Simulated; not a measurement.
**Single-point calculation of Sr2Ti3O8 (part 2 of 2)**

Continued. System: Sr2Ti3O8 (slab, 26 atoms in the cell). Method: DFT PBEsol, scalar-relativistic, plane waves, PAW, no spin polarisation; cutoff 420 eV, 5×5×1 k-mesh, Gaussian smearing of 0.05 eV. The structure derives from an entry of the Crystallography Open Database. It belongs to a series of runs on one base structure; here: (1 1 0) slab cut from the bulk.

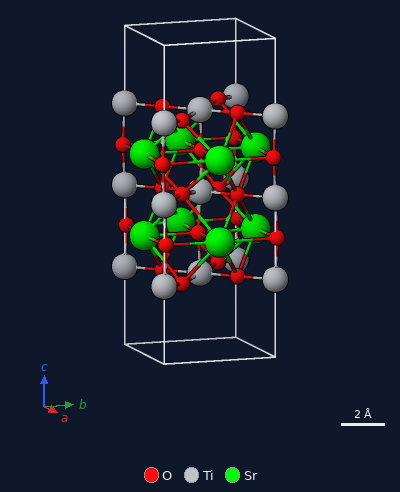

The structure (ball-and-stick view of the cell of the calculation, with the vacuum cut short, seen slightly off an axis). An atom can appear more than once, as a periodic image.

**Output, continued**
```
--- Band table (eV; the first three rows and the last of 9) ---
  k-point 0: bands = ["-55.4040", "-55.4012", "-55.3598", "-55.3597", "-55.3572", "-55.3572", "-31.9204", "-31.8977", "-31.8971", "-31.8844", "-31.8452", "-31.8400", "-31.8365", "-31.8284", "-31.7709", "-31.7695", "-31.6848", "-31.6847", "-31.6806", "-31.6806", "-31.6185", "-31.6185", "-31.6181", "-31.6181", "-31.3954", "-31.3661", "-31.3558", "-31.3450", "-16.6660", "-16.0397", "-15.8979", "-15.8906", "-15.6234", "-15.6054", "-15.5335", "-15.4979", "-15.4962", "-15.3559", "-14.9439", "-14.9170", "-14.7290", "-14.6148", "-14.5643", "-14.5121", "-13.6115", "-13.4707", "-13.4604", "-13.4325", "-13.4211", "-13.3993", "-13.3932", "-13.3496", "-13.1772", "-13.1762", "-13.0719", "-12.9222", "-3.8040", "-3.5397", "-3.4382", "-3.2993", "-3.2793", "-3.1834", "-3.0780", "-2.9493", "-2.9480", "-2.7629", "-2.7499", "-2.5935", "-2.4752", "-2.4684", "-2.1052", "-2.0816", "-1.9933", "-1.9584", "-1.9062", "-1.6654", "-1.6166", "-1.5800", "-1.5623", "-1.4120", "-1.3560", "-1.2559", "-1.0167", "-0.8618", "-0.8232", "-0.8030", "-0.5079", "-0.4726", "-0.3617", "-0.0827", "-0.0593", "-0.0533", "0.1955", "0.1971", "0.2581", "0.5428", "0.5711", "0.7002", "0.8629", "0.8774", "0.8886", "0.9036", "1.6506", "1.6602", "2.6876", "2.7906", "2.7907", "3.1099", "3.1168", "3.3955", "3.4031", "4.0830", "4.1307", "4.1553", "4.5913", "4.5970", "4.6782", "4.8264", "4.8380", "4.8821", "4.9881", "5.0817", "5.1394", "5.2168", "5.2799", "5.4908", "5.4966", "5.5444", "5.5574", "5.9132"]
  k-point 1: bands = ["-55.4037", "-55.4015", "-55.3595", "-55.3595", "-55.3575", "-55.3575", "-31.9167", "-31.8981", "-31.8959", "-31.8851", "-31.8418", "-31.8353", "-31.8328", "-31.8291", "-31.7805", "-31.7769", "-31.6797", "-31.6796", "-31.6754", "-31.6754", "-31.6270", "-31.6268", "-31.6244", "-31.6244", "-31.3859", "-31.3636", "-31.3551", "-31.3470", "-16.6003", "-16.0726", "-16.0286", "-15.8822", "-15.6721", "-15.5731", "-15.5645", "-15.4678", "-15.4246", "-15.3920", "-14.9373", "-14.9294", "-14.7440", "-14.7061", "-14.5823", "-14.5535", "-13.5039", "-13.4957", "-13.4249", "-13.4222", "-13.3884", "-13.3391", "-13.3375", "-13.2513", "-13.1819", "-13.1683", "-13.0847", "-12.9584", "-3.6233", "-3.3405", "-3.3070", "-3.2710", "-3.2148", "-3.0628", "-2.9343", "-2.7984", "-2.7769", "-2.7747", "-2.6799", "-2.5785", "-2.3918", "-2.3232", "-2.3151", "-2.1280", "-2.1022", "-2.0373", "-1.9831", "-1.9327", "-1.8684", "-1.6265", "-1.4891", "-1.4575", "-1.3601", "-1.2255", "-1.1733", "-1.0123", "-0.7182", "-0.6477", "-0.6373", "-0.5502", "-0.4295", "-0.1784", "-0.1382", "-0.0720", "-0.0555", "0.0661", "0.1475", "0.3115", "0.3501", "0.4742", "0.5294", "0.5381", "0.7294", "0.7515", "1.4848", "1.4956", "2.9479", "3.0587", "3.0773", "3.4687", "3.5190", "3.5221", "3.5303", "4.1549", "4.1874", "4.1923", "4.4356", "4.5327", "4.5816", "4.6602", "4.7810", "4.9144", "4.9276", "4.9573", "4.9649", "5.2491", "5.3676", "5.3811", "5.6659", "5.9254", "5.9262", "6.1323"]
  k-point 2: bands = ["-55.4030", "-55.4022", "-55.3589", "-55.3589", "-55.3581", "-55.3581", "-31.9086", "-31.9015", "-31.8917", "-31.8875", "-31.8360", "-31.8317", "-31.8240", "-31.8164", "-31.8031", "-31.7947", "-31.6664", "-31.6661", "-31.6602", "-31.6602", "-31.6463", "-31.6462", "-31.6405", "-31.6405", "-31.3682", "-31.3582", "-31.3569", "-31.3519", "-16.4626", "-16.3025", "-15.9130", "-15.8703", "-15.8133", "-15.6467", "-15.5549", "-15.5389", "-15.2931", "-15.2803", "-15.0106", "-14.9828", "-14.8223", "-14.8096", "-14.6125", "-14.5993", "-13.4738", "-13.4485", "-13.3688", "-13.3508", "-13.3113", "-13.2712", "-13.2163", "-13.2114", "-13.1276", "-13.1102", "-13.0875", "-13.0472", "-3.3764", "-3.3209", "-3.1479", "-3.1193", "-2.9561", "-2.8295", "-2.7906", "-2.6364", "-2.5877", "-2.4922", "-2.3555", "-2.3464", "-2.3187", "-2.2729", "-2.2586", "-2.2468", "-2.2266", "-2.0189", "-1.9176", "-1.8244", "-1.7730", "-1.7652", "-1.6886", "-1.6598", "-1.6167", "-1.5761", "-1.4540", "-1.2074", "-1.1565", "-1.0118", "-0.8691", "-0.7422", "-0.7111", "-0.6291", "-0.2166", "-0.2055", "-0.2017", "-0.1572", "-0.0416", "0.1002", "0.1620", "0.2198", "0.2739", "0.4281", "0.7150", "0.7170", "1.1283", "1.1454", "3.3769", "3.6217", "3.7110", "3.8087", "3.9031", "3.9386", "4.1391", "4.1512", "4.2194", "4.2615", "4.3096", "4.3480", "4.3861", "4.3966", "4.4740", "4.6325", "4.7305", "4.7546", "4.8957", "4.8968", "4.9995", "5.1813", "6.6902", "6.7040", "6.9704", "6.9849"]
  k-point 8: bands = ["-55.4027", "-55.4026", "-55.3585", "-55.3585", "-55.3584", "-55.3584", "-31.9023", "-31.9009", "-31.8886", "-31.8874", "-31.8582", "-31.8549", "-31.8323", "-31.8295", "-31.7738", "-31.7680", "-31.6932", "-31.6920", "-31.6906", "-31.6896", "-31.6224", "-31.6224", "-31.6155", "-31.6155", "-31.3561", "-31.3544", "-31.3540", "-31.3511", "-16.6009", "-16.5918", "-16.0625", "-16.0142", "-15.7661", "-15.6648", "-15.4822", "-15.4752", "-15.2408", "-15.1734", "-15.1203", "-15.0981", "-14.6849", "-14.6537", "-14.6170", "-14.5878", "-13.4218", "-13.4072", "-13.3852", "-13.3738", "-13.1986", "-13.1897", "-13.1033", "-13.0966", "-13.0739", "-13.0133", "-12.9811", "-12.9051", "-3.6508", "-3.5006", "-3.4995", "-3.4854", "-3.2744", "-3.2446", "-3.0746", "-3.0330", "-2.9076", "-2.8915", "-2.5843", "-2.4616", "-2.4068", "-2.3799", "-2.1533", "-2.1259", "-2.1190", "-2.0883", "-2.0486", "-1.8412", "-1.4197", "-1.3832", "-1.2340", "-1.2153", "-1.1624", "-0.9679", "-0.9612", "-0.8844", "-0.6915", "-0.6505", "-0.6441", "-0.5788", "-0.5246", "-0.5135", "-0.3512", "-0.2579", "-0.2158", "-0.1507", "-0.1498", "-0.1014", "-0.0371", "0.0116", "0.0340", "0.0799", "0.2129", "0.3332", "0.4857", "0.5832", "2.8562", "3.0813", "3.4205", "3.5618", "4.1379", "4.1623", "4.3444", "4.3713", "4.4452", "4.4534", "4.5817", "4.6035", "4.6497", "4.6870", "4.7923", "4.8026", "4.9022", "4.9255", "4.9647", "4.9806", "4.9942", "4.9947", "5.9611", "6.3517", "6.6712", "6.6819"]
```

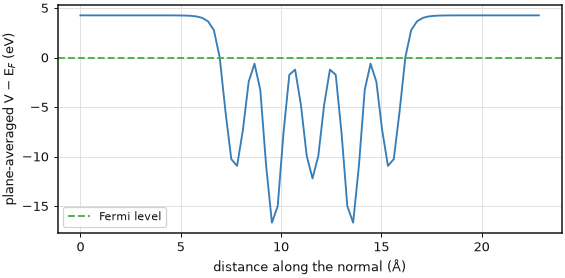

Plane average of the electrostatic potential energy of an electron across the cell, from the Fermi level. The vacuum level lies 4.26 eV above the Fermi level.

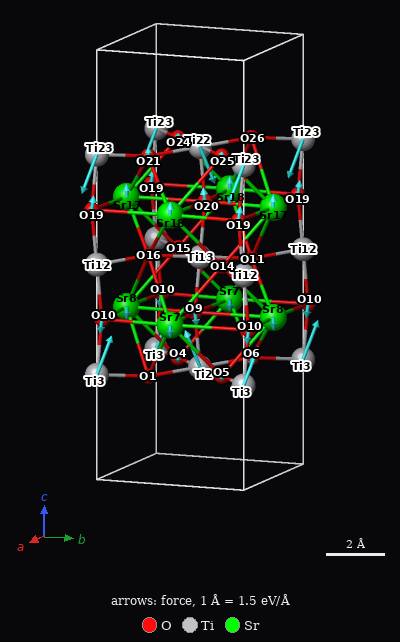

Forces on the atoms as teal arrows (ball-and-stick view of the cell of the calculation, with the vacuum cut short, seen slightly off an axis; atoms are numbered from 1 in the order of the input); the smallest are left out. The largest act on Ti2, Ti3, Ti22, Ti23 (2.20 eV/Å); O9, O10, O19, O20 (0.79 eV/Å); all 4 Sr atoms (0.69 eV/Å). The geometry is not a stationary point of this energy.

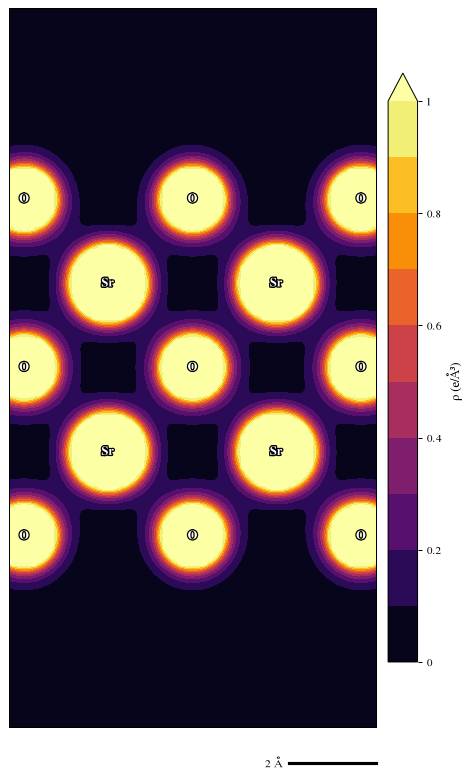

Valence electron density on the (110) plane of the calculation cell, a cut from vacuum to vacuum. Sr–O (2.74 Å): ρ is about 0.15 e/Å³ halfway. The density dies away to nearly zero in the vacuum. The plotted fields are those of the smooth pseudo-waves, so they aren't physical inside the PAW spheres.

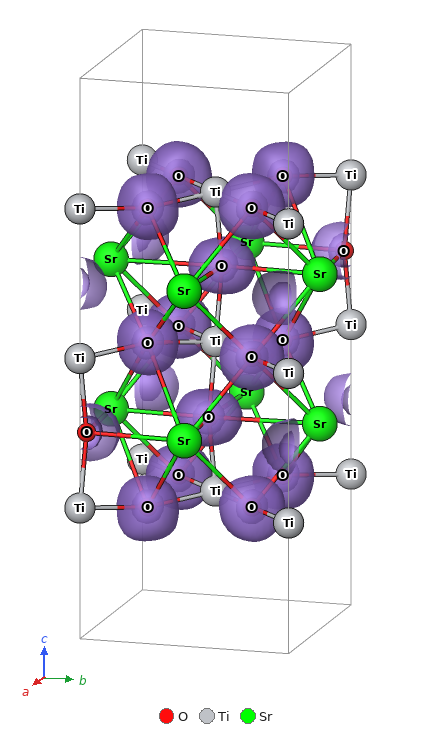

Isosurface of the ELF at 0.75 (purple), seen slightly off an axis. Only the valence region is drawn (cores and ρ < 0.01 e/Å³ removed). Sticks mark near contacts. Values along some short contacts: Ti–O (1.95 Å): the ELF is about 0.20 at the midpoint.

**Results in brief**

- outcome: converged
- electrons treated: 208
- free energy: −37823.8002 eV
- vacuum level above the Fermi level, top face: 4.26 eV
- vacuum level above the Fermi level, bottom face: 4.26 eV
- Fermi energy: 2.174 eV
- gap on the k-point mesh: 1.03 eV
- vacuum level above the Fermi level (upper face): 4.26 eV
- largest force (length of the vector): 2.203 eV/Å
- wall time: 22 s (CPU time 86 s)
- peak memory: 2.2 GiB

Warnings of the run: the exchange-correlation potential is rough where the density is thin.

Hardware: 4 threads of Intel Xeon 6975P-C (Granite Rapids). The host was shared, and the program was a development build.
